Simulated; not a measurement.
# CaF3: 7 runs along one coordinate

System: CaF3 (4 atoms in the cell).
Method: Kohn-Sham DFT of a periodic cell, PBEsol, all-electron LAPW, scalar-relativistic, no spin polarisation.

The 7 runs differ only in the geometry, by an even scaling of the cell at fixed fractional positions. The structure derives from a Materials Project entry.

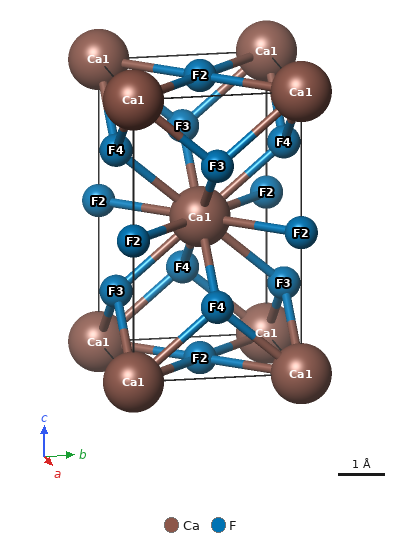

Figure 1. The structure of run 4 (ball-and-stick view of the cell 2 times as large as that of the calculation, set on its symmetry axes, seen slightly off an axis; atoms are numbered from 1 in the order of the input).

## Input of run 4
```yaml
crystal:
  lattice:
    - [-1.899407, 1.899407, 3.222683]
    - [1.899407, -1.899407, 3.222683]
    - [1.899407, 1.899407, -3.222683]
  atoms:
    - { symbol: Ca, position: [0.0, 0.0, 0.0] }
    - { symbol: F, position: [0.5, 0.5, 0.0] }
    - { symbol: F, position: [0.25, 0.75, 0.5] }
    - { symbol: F, position: [0.75, 0.25, 0.5] }
kpoints:
  mp_grid: { grid: [10, 10, 10] }
scf:
  occupations: { method: fermi_dirac, width: 0.05 }
hamiltonian:
  xc: pbesol
  pseudopotentials: { kind: all_electron, lapw: { basis_error: 0.001 } }
output:
  forces: true
  stress: true
  eigenvalues: true
```

Command:
```bash
dft run input.yaml --threads 2 --pin off --max-ram 8192MiB --backend cpu --events-out ev --progress --plain --runs-dir out
```

Lattice vectors (Å) and fractional positions of run 4:
```
  -1.899407    1.899407    3.222683
   1.899407   -1.899407    3.222683
   1.899407    1.899407   -3.222683
Ca  0.000000  0.000000  0.000000
F   0.500000  0.500000  0.000000
F   0.250000  0.750000  0.500000
F   0.750000  0.250000  0.500000
```

Run 5 differs from it as follows:
```diff
-    - [-1.899407, 1.899407, 3.222683]
-    - [1.899407, -1.899407, 3.222683]
-    - [1.899407, 1.899407, -3.222683]
+    - [-1.9119862209, 1.9119862209, 3.2440258935]
+    - [1.9119862209, -1.9119862209, 3.2440258935]
+    - [1.9119862209, 1.9119862209, -3.2440258935]
```

## Results, with one run withheld

```csv
run,volume per atom (Å³),"free energy per atom, from the lowest run given (meV)",pressure (GPa)
1,10.929,0.58,1.33
2,11.162,0.00,−0.50
3,11.394,1.93,−2.12
4,11.627,6.08,−3.57
5,11.859,?,?
6,12.092,20.08,−5.98
7,12.324,29.50,−6.98
```

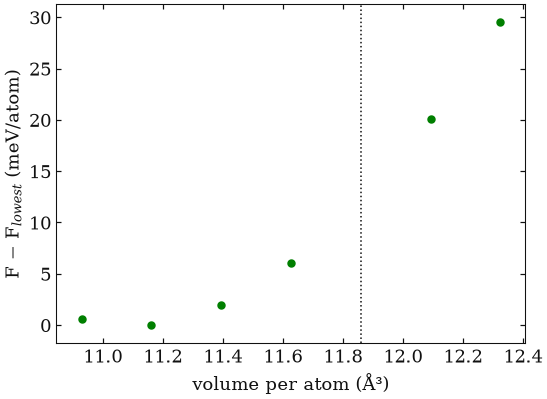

Figure 2. Free energy per atom of the runs given; the dotted line marks run 5.

Fit the runs given and predict run 5.

A cubic polynomial in V^(−2/3) (the Birch–Murnaghan form), fitted to the 6 runs given, misses them by under 0.01 meV per atom. With x = V^(−2/3) − 0.19548 Å⁻², it reads F = 4.8788 − 1789.6 x + 1.5943e+05 x² + 2.4959e+05 x³ (meV per atom). At run 5 it gives 12.19 meV per atom, and the run itself gives 12.21. The slope of the fit gives a pressure −dF/dV of −4.85 GPa there, and the run prints −4.85 GPa. The fit has its minimum at 11.095 Å³ per atom, where V d²F/dV² gives 84.8 GPa. Cell shape and fractional positions are held, so this is the stiffness under even scaling; the relaxed bulk modulus wasn't computed.

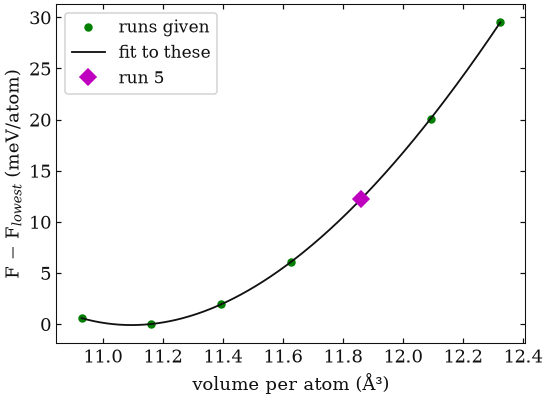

Figure 3. The fit and the withheld run.

## Output, shortened to warnings, some set-up lines, iterations and results (run 5)
```
Basis set: ecut = 237.98040923907422 eV, 405 PW (Γ), FFT grids on a1+a3, a2+a3, a3, exchange–correlation at level 2
Symmetry: 16 space group operations
k-points: 102 of 1000
Initial density: superposition of atomic densities (chi_scale 0.1, normalization cell, long waves kept (reshape's long-wave potential 0.00 eV rms))
[...]
SCF iter   1: F=—  HF=-26626.897483 eV  |F-HF|=—  |Δ(HF+E_count)|=         —  Δρ=3.27e-2  dr2=6.07e-1  ethr=1.56e-3  ⟨swp⟩=2.1  Hψ=15620  notcnv=0
SCF iter   2: F=—  HF=-26627.169712 eV  |F-HF|=—  |Δ(HF+E_count)|=   2.72e-1  Δρ=3.47e-2  dr2=9.58e-1  ethr=1.56e-3  ⟨swp⟩=3.0  Hψ=8765  notcnv=0
SCF iter   3: F=—  HF=-26626.238690 eV  |F-HF|=—  |Δ(HF+E_count)|=   9.31e-1  Δρ=1.30e-2  dr2=1.13e-1  ethr=1.56e-3  ⟨swp⟩=2.0  Hψ=7548  notcnv=0
SCF iter   4: F=—  HF=-26626.224508 eV  |F-HF|=—  |Δ(HF+E_count)|=         —  Δρ=9.05e-3  dr2=5.45e-2  ethr=2.89e-4  ⟨swp⟩=2.0  Hψ=7611  notcnv=0
SCF iter   5: F=—  HF=-26626.231340 eV  |F-HF|=—  |Δ(HF+E_count)|=   6.83e-3  Δρ=4.53e-3  dr2=1.43e-2  ethr=1.40e-4  ⟨swp⟩=2.1  Hψ=7782  notcnv=0
SCF iter   6: F=—  HF=-26626.229548 eV  |F-HF|=—  |Δ(HF+E_count)|=   1.79e-3  Δρ=2.42e-3  dr2=5.45e-3  ethr=3.67e-5  ⟨swp⟩=2.0  Hψ=7548  notcnv=0
SCF iter   7: F=—  HF=-26626.229805 eV  |F-HF|=—  |Δ(HF+E_count)|=   2.56e-4  Δρ=1.05e-3  dr2=1.04e-3  ethr=1.40e-5  ⟨swp⟩=2.0  Hψ=7713  notcnv=0
SCF iter   8: F=—  HF=-26626.229591 eV  |F-HF|=—  |Δ(HF+E_count)|=   2.14e-4  Δρ=8.29e-4  dr2=5.03e-4  ethr=2.66e-6  ⟨swp⟩=2.0  Hψ=7569  notcnv=0
SCF iter   9: F=—  HF=-26626.229346 eV  |F-HF|=—  |Δ(HF+E_count)|=   2.45e-4  Δρ=1.42e-4  dr2=1.55e-5  ethr=3.97e-8  ⟨swp⟩=2.0  Hψ=12546  notcnv=0
SCF iter  10: F=—  HF=-26626.229421 eV  |F-HF|=—  |Δ(HF+E_count)|=   7.47e-5  Δρ=7.40e-5  dr2=3.52e-6  ethr=3.96e-8  ⟨swp⟩=2.1  Hψ=7556  notcnv=0
SCF iter  11: F=—  HF=-26626.229420 eV  |F-HF|=—  |Δ(HF+E_count)|=   6.96e-7  Δρ=6.33e-5  dr2=3.32e-6  ethr=9.02e-9  ⟨swp⟩=2.4  Hψ=7586  notcnv=0
SCF iter  12: F=-26626.229419 eV  HF=-26626.229419 eV  |F-HF|=3.42e-8  |Δ(HF+E_count)|=   9.68e-7  Δρ=1.05e-5  dr2=5.47e-8  ethr=8.51e-9  ⟨swp⟩=2.0  Hψ=7548  notcnv=0
SCF 1 converged in 12 iterations: F = -26626.229419 eV  dr2 = 5.47e-8
SCF converged after 12 iterations
Free energy (F): -26626.229419 eV
Harris-Foulkes:  -26626.229419 eV  (|F-HF|=3.42e-8)
Internal energy: -26626.142880 eV  (E = F + TS)
E sigma→0 (E₀):  -26626.186149 eV
Entropy (-TS):   -0.086539 eV (-21.635 meV/atom)
Fermi energy:    3.664966 eV
--- Per-component energies (eV) ---
  E_band       = -2927.289092
  E_kinetic    = 26752.997437
  E_xc         = -1782.592184
  E_electrostatic = -51596.548132  (all electrons and nuclei)
  E_smearing   = -0.086539  (= −TS)
  E_closure    = 0.000000  (closes the sum)
  E_atoms      = -26607.593437  (free atoms, spherical and without spin; not in F)
  Σ components = -26626.229419   (vs F -26626.229419, Δ=0.00e0)
  Basis errors (estimates in eV, not in F): energy 2.7e-4 per atom: plane waves 2.1e-4 (1.5e-4 summed), levels above the bands 1.7e-84, relativity 5.1e-9, radial functions 5.8e-5, core shells 1.2e-9; eigenvalues (radial functions only) 3.5e-6; not estimated: angular momenta, meshes, grids; target …
--- Forces (eV/Å), atoms counted from 1 ---
  atom   1  Ca     0.00000000     0.00000000     0.00000000
  atom   2  F     -0.00000000     0.00000000     0.00000000
  atom   3  F      0.00000000     0.00000000     0.00000000
  atom   4  F      0.00000000     0.00000000     0.00000000
  max |Σ_I F_I| component: 2.08e-17 eV/Å
--- Stress (GPa, compression-positive) ---
       -4.422208       0.000000      -0.000000
        0.000000      -4.422208       0.000000
       -0.000000       0.000000      -5.693637
  P = ⅓ Tr σ = -4.8460 GPa (-48.460 kbar)
```

Notes: The cell holds an odd number of electrons but the run has no spin polarisation.

Cost: 7 timed runs behind this (PBEsol single point; inputs of 4 atoms) took 22 to 23 s of wall time each (median 23 s), on 2 threads of Arm Neoverse V1. The hosts were shared with other jobs. The program was a development build.
